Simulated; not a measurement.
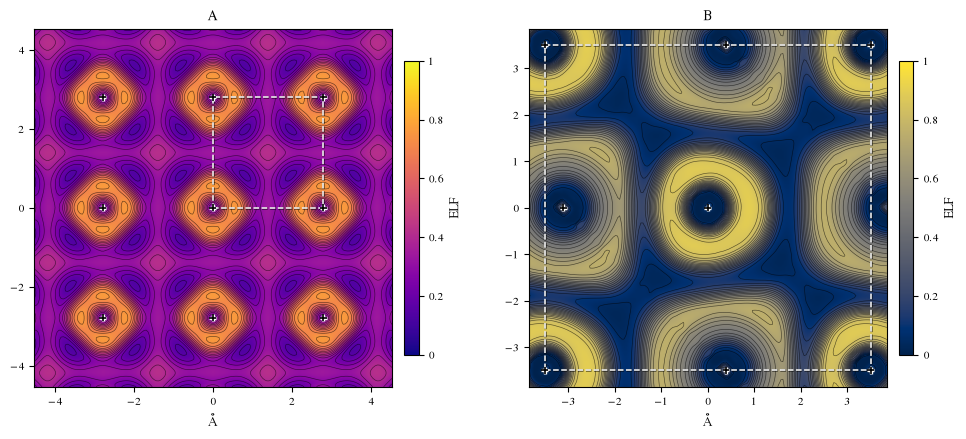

The ELF of 2 systems, each on a plane through atoms (crosses mark nuclei in the plane).

The calculation used an electronic-structure code, DFT PBE, scalar-relativistic, plane waves, PAW.

System 1: Mo, the (001) plane of the conventional cell. Space group I4/mmm; computed pressure about −21 GPa in this cell; computed without spin polarisation.

```cif
data_structure
_symmetry_space_group_name_H-M 'P 1'
_symmetry_Int_Tables_number 1
_cell_length_a 2.7914
_cell_length_b 2.7914
_cell_length_c 4.6069
_cell_angle_alpha 90.000
_cell_angle_beta 90.000
_cell_angle_gamma 90.000
_cell_volume 35.90
loop_
_atom_site_label
_atom_site_type_symbol
_atom_site_fract_x
_atom_site_fract_y
_atom_site_fract_z
_atom_site_occupancy
Mo1 Mo 0.00000 0.00000 0.00000 1
Mo2 Mo 0.50000 0.50000 0.50000 1
```

System 2: BaTe, the (11̄0) plane of the conventional cell. Space group I4mm; changed on purpose from its base cell (mode 5 frozen in at -0.206 Å, equal normal strain along x, y and z -0.0083); not relaxed (largest force 1.2 eV/Å); computed pressure about 2 GPa in this cell.

> Which map belongs to which system?

Panel A is system 1, Mo: the plane holds Mo. Mo–Mo (2.79 Å): the ELF is about 0.35 at the midpoint: no localised pair shows between them. Panel B is system 2, BaTe: the plane holds Ba and Te. Ba–Te (3.11 Å): the ELF is about 0.30 at the midpoint; no localised pair shows between them.

Run times: of two timed runs behind this (PBE single point), the shorter needed 8.8 s of wall time and the longer 11 s, on one thread of Arm Neoverse V2. Launch command: `dft run input.yaml --threads 1 --pin off --max-ram 2048MiB --backend cpu --events-out ev --progress --plain --runs-dir out`. The hosts were shared with other jobs. The program was a development build.
